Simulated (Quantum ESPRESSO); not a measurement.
# Ni (Fm-3m) in Quantum ESPRESSO: reference runs

Aim: a first look at Ni with PBE, on the cell as given and on a disturbed one.

All numbers are computed with Quantum ESPRESSO 7.5; they aren't measurements. Logs are shortened: lines on timing, memory, paths and dates and some standing lists are left out, and cuts for length are marked.

### 1 Starting point

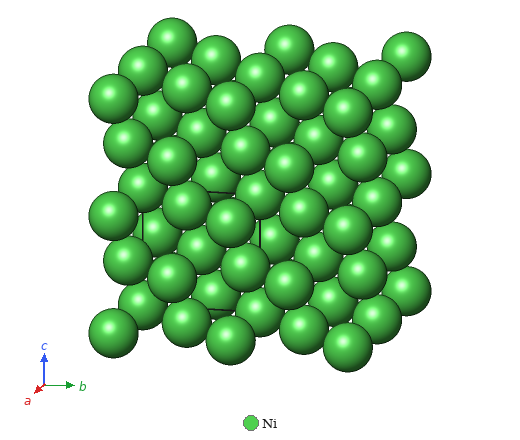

The structure, seen slightly off an axis (nickel green).

### 2 Single point, PBE, collinear spin, ferromagnetic start

Input file pw.in:

```
&CONTROL
  calculation = 'scf'
  prefix = 'pwscf'
  outdir = './tmp'
  pseudo_dir = './pseudo'
  tprnfor = .true.
  tstress = .true.
  disk_io = 'low'
/
&SYSTEM
  ibrav = 0
  nat = 1
  ntyp = 1
  ecutwfc = 55
  ecutrho = 440
  nbnd = 18
  occupations = 'smearing'
  smearing = 'fd'
  degauss = 0.00367493
  nspin = 2
  starting_magnetization(1) = 0.0556
/
&ELECTRONS
  conv_thr = 2d-10
  electron_maxstep = 120
  mixing_beta = 0.3
/
ATOMIC_SPECIES
Ni    58.6934 ni_pbe_v1.4.uspp.F.UPF
CELL_PARAMETERS angstrom
   0.0000000000    1.7375729330    1.7375729330
   1.7375729330    0.0000000000    1.7375729330
   1.7375729330    1.7375729330    0.0000000000
ATOMIC_POSITIONS crystal
Ni     0.0000000000    0.0000000000    0.0000000000
K_POINTS automatic
13 13 13 0 0 0
```

Input file pp_density.in:

```
&INPUTPP
  prefix = 'pwscf'
  outdir = './tmp'
  filplot = 'density.dat'
  plot_num = 0
/
&PLOT
  nfile = 1
  filepp(1) = 'density.dat'
  iflag = 3
  output_format = 6
  fileout = 'density.cube'
/
```

Input file pp_potential.in:

```
&INPUTPP
  prefix = 'pwscf'
  outdir = './tmp'
  filplot = 'potential.dat'
  plot_num = 11
/
&PLOT
  nfile = 1
  filepp(1) = 'potential.dat'
  iflag = 3
  output_format = 6
  fileout = 'potential.cube'
/
```

Input file pp_spin.in:

```
&INPUTPP
  prefix = 'pwscf'
  outdir = './tmp'
  filplot = 'spin.dat'
  plot_num = 6
/
&PLOT
  nfile = 1
  filepp(1) = 'spin.dat'
  iflag = 3
  output_format = 6
  fileout = 'spin.cube'
/
```

Potentials or basis: SSSP 1.3 efficiency PBE.

Command:

```sh
$ OMP_NUM_THREADS=1 pw.x -in pw.in > pw.out
$ OMP_NUM_THREADS=1 pp.x -in pp_density.in > pp_density.out
$ OMP_NUM_THREADS=1 pp.x -in pp_potential.in > pp_potential.out
$ OMP_NUM_THREADS=1 pp.x -in pp_spin.in > pp_spin.out
```

pw.out:

```text
This program is part of the open-source Quantum ESPRESSO suite
     for quantum simulation of materials; please cite
[... 9 lines left out ...]
     --------------------
     sticks:   dense  smooth     PW     G-vecs:    dense   smooth      PW
     Sum         649     313    109                11017     3839     749

     Using Slab Decomposition

     bravais-lattice index     =            0
     lattice parameter (alat)  =       4.6436  a.u.
     unit-cell volume          =      70.8037 (a.u.)^3
     number of atoms/cell      =            1
     number of atomic types    =            1
     number of electrons       =        18.00
     number of Kohn-Sham states=           18
     kinetic-energy cutoff     =      55.0000  Ry
     charge density cutoff     =     440.0000  Ry
     scf convergence threshold =      2.0E-10
     mixing beta               =       0.3000
     number of iterations used =            8  plain     mixing
     Exchange-correlation=  SLA  PW   PBX  PBC
                           (   1   4   3   4   0   0   0)

     celldm(1)=   4.643623  celldm(2)=   0.000000  celldm(3)=   0.000000
     celldm(4)=   0.000000  celldm(5)=   0.000000  celldm(6)=   0.000000

     crystal axes: (cart. coord. in units of alat)
               a(1) = (   0.000000   0.707107   0.707107 )
               a(2) = (   0.707107   0.000000   0.707107 )
               a(3) = (   0.707107   0.707107   0.000000 )

     reciprocal axes: (cart. coord. in units 2 pi/alat)
               b(1) = ( -0.707107  0.707107  0.707107 )
               b(2) = (  0.707107 -0.707107  0.707107 )
               b(3) = (  0.707107  0.707107 -0.707107 )

     PseudoPot. # 1 for Ni read from file:
     ni_pbe_v1.4.uspp.F.UPF
     Pseudo is Ultrasoft + core correction, Zval = 18.0
     Generated by new atomic code, or converted to UPF format
     Using radial grid of  865 points,  6 beta functions with:
                l(1) =   0
                l(2) =   0
                l(3) =   1
                l(4) =   1
                l(5) =   2
                l(6) =   2
     Q(r) pseudized with 10 coefficients,  rinner =    0.980   0.980   0.980
                                                       0.980   0.980

     atomic species   valence    mass     pseudopotential
     Ni               18.00    58.69340     Ni( 1.00)

     Starting magnetic structure
     atomic species   magnetization
     Ni              0.056

     48 Sym. Ops., with inversion, found

   Cartesian axes

     site n.     atom                  positions (alat units)
         1        Ni     tau(   1) = (   0.0000000   0.0000000   0.0000000  )

     number of k points=    84  Fermi-Dirac smearing, width (Ry)=  0.0037
                       cart. coord. in units 2pi/alat
        k(    1) = (   0.0000000   0.0000000   0.0000000), wk =   0.0004552
        k(    2) = (   0.0543928   0.0543928  -0.0543928), wk =   0.0036413
        k(    3) = (   0.1087857   0.1087857  -0.1087857), wk =   0.0036413
        k(    4) = (   0.1631785   0.1631785  -0.1631785), wk =   0.0036413
        k(    5) = (   0.2175713   0.2175713  -0.2175713), wk =   0.0036413
        k(    6) = (   0.2719641   0.2719641  -0.2719641), wk =   0.0036413
[... 76 lines left out ...]
        k(   83) = (   0.0000000  -0.4351426   0.6527140), wk =   0.0109240
        k(   84) = (  -0.0543928  -0.3807498   0.7071068), wk =   0.0109240

     Dense  grid:    11017 G-vectors     FFT dimensions: (  32,  32,  32)

     Smooth grid:     3839 G-vectors     FFT dimensions: (  24,  24,  24)

     Check: negative core charge=   -0.000016
     Generating pointlists ...
     new r_m :   0.4125 (alat units)  1.9155 (a.u.) for type    1

     Initial potential from superposition of free atoms

     starting charge      16.0000, renormalised to      18.0000
     Starting wfcs are   13 randomized atomic wfcs +    5 random wfcs

     Self-consistent Calculation

     iteration #  1     ecut=    55.00 Ry     beta= 0.30
     Davidson diagonalization with overlap
     ethr =  1.00E-02,  avg # of iterations =  5.5

     total energy              =    -337.19634926 Ry
     estimated scf accuracy    <      30.46673385 Ry

     total magnetization       =     0.19 Bohr mag/cell
     absolute magnetization    =     0.22 Bohr mag/cell

     iteration #  2     ecut=    55.00 Ry     beta= 0.30
     Davidson diagonalization with overlap
     ethr =  1.00E-02,  avg # of iterations =  2.4

     total energy              =    -343.09177767 Ry
     estimated scf accuracy    <       0.91797232 Ry

     total magnetization       =     0.46 Bohr mag/cell
     absolute magnetization    =     0.52 Bohr mag/cell

     iteration #  3     ecut=    55.00 Ry     beta= 0.30
     Davidson diagonalization with overlap
     ethr =  5.10E-03,  avg # of iterations =  1.2

     total energy              =    -343.27004141 Ry
     estimated scf accuracy    <       0.04281464 Ry

     total magnetization       =     0.66 Bohr mag/cell
     absolute magnetization    =     0.73 Bohr mag/cell

     iteration #  4     ecut=    55.00 Ry     beta= 0.30
     Davidson diagonalization with overlap
     ethr =  2.38E-04,  avg # of iterations =  2.2

     total energy              =    -343.27794958 Ry
     estimated scf accuracy    <       0.00945490 Ry

     total magnetization       =     0.62 Bohr mag/cell
     absolute magnetization    =     0.70 Bohr mag/cell

     iteration #  5     ecut=    55.00 Ry     beta= 0.30
     Davidson diagonalization with overlap
     ethr =  5.25E-05,  avg # of iterations =  2.2

     total energy              =    -343.28033186 Ry
     estimated scf accuracy    <       0.00117115 Ry

     total magnetization       =     0.64 Bohr mag/cell
     absolute magnetization    =     0.72 Bohr mag/cell

     iteration #  6     ecut=    55.00 Ry     beta= 0.30
     Davidson diagonalization with overlap
     ethr =  6.51E-06,  avg # of iterations =  1.5

     total energy              =    -343.28015279 Ry
     estimated scf accuracy    <       0.00062830 Ry

     total magnetization       =     0.64 Bohr mag/cell
     absolute magnetization    =     0.72 Bohr mag/cell

     iteration #  7     ecut=    55.00 Ry     beta= 0.30
     Davidson diagonalization with overlap
     ethr =  3.49E-06,  avg # of iterations =  1.2

     total energy              =    -343.28024239 Ry
     estimated scf accuracy    <       0.00000191 Ry

     total magnetization       =     0.63 Bohr mag/cell
     absolute magnetization    =     0.72 Bohr mag/cell

     iteration #  8     ecut=    55.00 Ry     beta= 0.30
     Davidson diagonalization with overlap
     ethr =  1.06E-08,  avg # of iterations =  2.0

     total energy              =    -343.28024329 Ry
     estimated scf accuracy    <       0.00000048 Ry

     total magnetization       =     0.63 Bohr mag/cell
     absolute magnetization    =     0.72 Bohr mag/cell

     iteration #  9     ecut=    55.00 Ry     beta= 0.30
     Davidson diagonalization with overlap
     ethr =  2.64E-09,  avg # of iterations =  1.3

     total energy              =    -343.28024350 Ry
     estimated scf accuracy    <       0.00000004 Ry

     total magnetization       =     0.63 Bohr mag/cell
     absolute magnetization    =     0.73 Bohr mag/cell

     iteration # 10     ecut=    55.00 Ry     beta= 0.30
     Davidson diagonalization with overlap
     ethr =  2.13E-10,  avg # of iterations =  1.0

     total energy              =    -343.28024354 Ry
     estimated scf accuracy    <       0.00000001 Ry

     total magnetization       =     0.63 Bohr mag/cell
     absolute magnetization    =     0.73 Bohr mag/cell

     iteration # 11     ecut=    55.00 Ry     beta= 0.30
     Davidson diagonalization with overlap
     ethr =  7.41E-11,  avg # of iterations =  1.3

     total energy              =    -343.28024356 Ry
     estimated scf accuracy    <          2.0E-10 Ry

     total magnetization       =     0.63 Bohr mag/cell
     absolute magnetization    =     0.73 Bohr mag/cell

     iteration # 12     ecut=    55.00 Ry     beta= 0.30
     Davidson diagonalization with overlap
     ethr =  1.12E-12,  avg # of iterations =  2.0

     Magnetic moment per site  (integrated on atomic sphere of radius R)
     atom   1 (R=0.413)  charge= 16.6730  magn=  0.6729

     End of self-consistent calculation

     Number of k-points >= 100: set verbosity='high' to print the bands.

     the Fermi energy is    18.7342 ev

!    total energy              =    -343.28024358 Ry
     estimated scf accuracy    <          1.8E-11 Ry
     smearing contrib. (-TS)   =      -0.00093876 Ry
     internal energy E=F+TS    =    -343.27930482 Ry

     The total energy is F=E-TS. E is the sum of the following terms:
     one-electron contribution =    -187.24395369 Ry
     hartree contribution      =     105.75653712 Ry
     xc contribution           =     -35.58835714 Ry
     ewald contribution        =    -226.20353111 Ry

     total magnetization       =     0.63 Bohr mag/cell
     absolute magnetization    =     0.73 Bohr mag/cell

     convergence has been achieved in  12 iterations

     Forces acting on atoms (cartesian axes, Ry/au):

     atom    1 type  1   force =     0.00000000    0.00000000    0.00000000

     Total force =     0.000000     Total SCF correction =     0.000000

     Computing stress (Cartesian axis) and pressure

          total   stress  (Ry/bohr**3)                   (kbar)     P=       77.46
   0.00052653  -0.00000000  -0.00000000           77.46       -0.00       -0.00
  -0.00000000   0.00052653  -0.00000000           -0.00       77.46       -0.00
  -0.00000000  -0.00000000   0.00052653           -0.00       -0.00       77.46

=------------------------------------------------------------------------------=
   JOB DONE.
=------------------------------------------------------------------------------=
```

Wall time 34 s (1 thread of Arm Neoverse V1, shared host); peak memory 0.09 GiB.

Results:

| Property | Result |
| --- | --- |
| Free energy | -4670.5656 eV |
| Pressure | 7.7 GPa |
| Band gap on the k mesh | none (metal or under the smearing width) |
| Net moment | 0.63 μB per cell |
| Absolute moment | 0.73 μB per cell |
| Site moments | Ni +0.67 μB |
| Valence electrons inside the program's atomic spheres | Ni 16.67 |

Levels at points of the mesh, in eV from the Fermi level:
Spin up:
| k point | band 7 | band 8 | band 9 | band 10 | band 11 | band 12 |
| --- | --- | --- | --- | --- | --- | --- |
| (0.00, 0.00, 0.00) | -2.58 | -2.58 | -1.38 | -1.38 | 23.73 | 27.95 |
Spin down:
```
           k point  band 6  band 7  band 8  band 9  band 10  band 11  band 12  band 13
(0.00, 0.00, 0.00)   -1.81   -1.81   -1.81   -0.69    -0.69    23.57    27.93    27.93
```

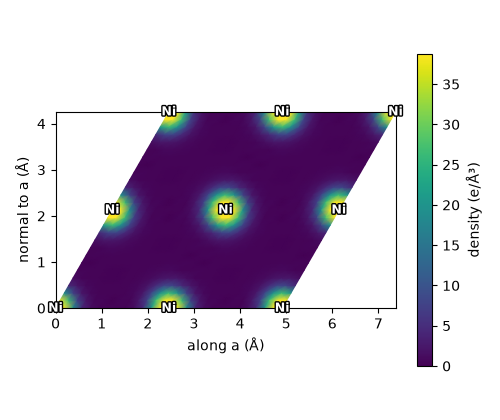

Electron density as the program wrote it (valence pseudo-density) in the ac plane at y = 0.000 (fractional), which holds Ni.

### 3 Single point, PBE, collinear spin, ferromagnetic start (cell strained at random at fixed volume)

Edit pw.in of step 2 so:

```diff
@@ -7,3 +7,3 @@
   tstress = .true.
-  disk_io = 'low'
+  disk_io = 'nowf'
 /
@@ -30,7 +30,7 @@
 CELL_PARAMETERS angstrom
-   0.0000000000    1.7375729330    1.7375729330
-   1.7375729330    0.0000000000    1.7375729330
-   1.7375729330    1.7375729330    0.0000000000
+   0.0165500000    1.7572510000    1.7682390000
+   1.7191180000    0.0163320000    1.7684570000
+   1.7144740000    1.7528250000    0.0209760000
 ATOMIC_POSITIONS crystal
-Ni     0.0000000000    0.0000000000    0.0000000000
+Ni     0.0065090000    0.0114400000   -0.0328950000
 K_POINTS automatic
```

Potentials or basis: SSSP 1.3 efficiency PBE.

Command:

```sh
$ OMP_NUM_THREADS=1 pw.x -in pw.in > pw.out
```

Wall time 7 min (1 thread of Arm Neoverse V1, shared host); peak memory 0.37 GiB.

The run converged. Its results:

```
Free energy                                           : -4670.5622 eV
Pressure                                              : 7.9 GPa
Band gap on the k mesh                                : none (metal or under the smearing width)
Net moment                                            : 0.63 μB per cell
Absolute moment                                       : 0.72 μB per cell
Site moments                                          : Ni +0.67 μB
Valence electrons inside the program's atomic spheres : Ni 16.62
```

Stress tensor (GPa, compression positive):
```
 9.85 -1.13 -1.92
-1.13  7.31 -1.61
-1.92 -1.61  6.42
```

Levels at points of the mesh, in eV from the Fermi level:
Spin up:
```tsv
k point	band 5	band 6	band 7	band 8	band 9	band 10	band 11	band 12	band 13	band 14
(0.00, 0.00, 0.00)	-9.41	-2.69	-2.59	-2.46	-1.46	-1.29	23.72	27.43	28.12	28.35
```
Spin down:
```tsv
k point	band 6	band 7	band 8	band 9	band 10	band 11	band 12	band 13
(0.00, 0.00, 0.00)	-1.92	-1.82	-1.69	-0.78	-0.60	23.56	27.40	28.09
```
